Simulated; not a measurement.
This input was run:

```
crystal:
  lattice:
    - [3.5922573199, 0.0, 0.0]
    - [0.0, 5.9463244321, 0.0]
    - [0.0, 0.0, 25.2959629225]
  atoms:
    - { symbol: S, position: [0.0, 0.2437980632, 0.3360219979] }
    - { symbol: Hf, position: [0.5, 0.0, 0.3770164984] }
    - { symbol: S, position: [0.0, 0.7562019368, 0.4180109989] }
    - { symbol: S, position: [0.5, 0.2437980632, 0.4590054995] }
    - { symbol: Hf, position: [0.0, 0.0, 0.5] }
    - { symbol: S, position: [0.5, 0.7562019368, 0.5409945005] }
    - { symbol: S, position: [0.0, 0.2437980632, 0.5819890011] }
    - { symbol: Hf, position: [0.5, 0.0, 0.6229835016] }
    - { symbol: S, position: [0.0, 0.7562019368, 0.6639780021] }
basis:
  ecutwfc: 420
kpoints:
  mp_grid: { grid: [7, 5, 1] }
hamiltonian:
  xc: pbesol
scf:
  occupations: { method: gaussian, width: 0.05 }
output:
  forces: true
  eigenvalues: true
  write_density: true
  write_potential: true
  elf: true
  volumetric_format: npy
relax:
  adjacent_minimum: "off"
  f_tol: 0.03
  max_steps: 70
  constraints: [{ sites: [0, 1, 2, 3] }]
efield:
  axis: 3
  dipole_correction: true
  ramp_width: 0.04
```

Run as:
```bash
dft run input.yaml --threads 2 --pin off --max-ram 5120MiB --backend cpu --events-out ev --progress --plain --runs-dir out
```

What does the potential across the slab give for the band edges against vacuum?

From the vacuum level at the right face the ionisation potential is 6.47 eV and the electron affinity 5.35 eV; at the left face they are 6.12 and 4.99 eV. The slab's gap, their difference before rounding, is 1.13 eV. The vacuum levels differ by 0.36 eV, so the slab carries a dipole along its normal. Atoms held fixed in the relaxation can make the faces differ, or add to their difference. The outermost atoms are 8.5 Å apart, which leaves 16.8 Å of vacuum in a cell 25.3 Å high.

Spin-orbit coupling is left out, which matters for Hf.

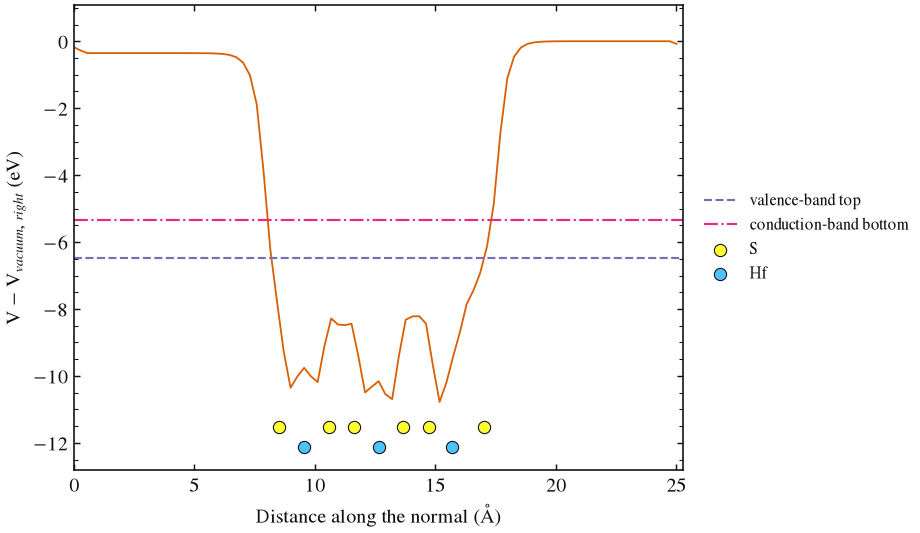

Plane-averaged electrostatic potential energy of an electron across the slab; circles at the bottom mark the heights of the atoms (positions after relaxation).

Run time: a run of the PBEsol relaxation behind this (9 atoms in its input) needed 9.3 min on 2 threads of AMD EPYC (Zen 3), with a peak memory of 1 GiB. The host was shared, so the time is rough. The program was a development build.
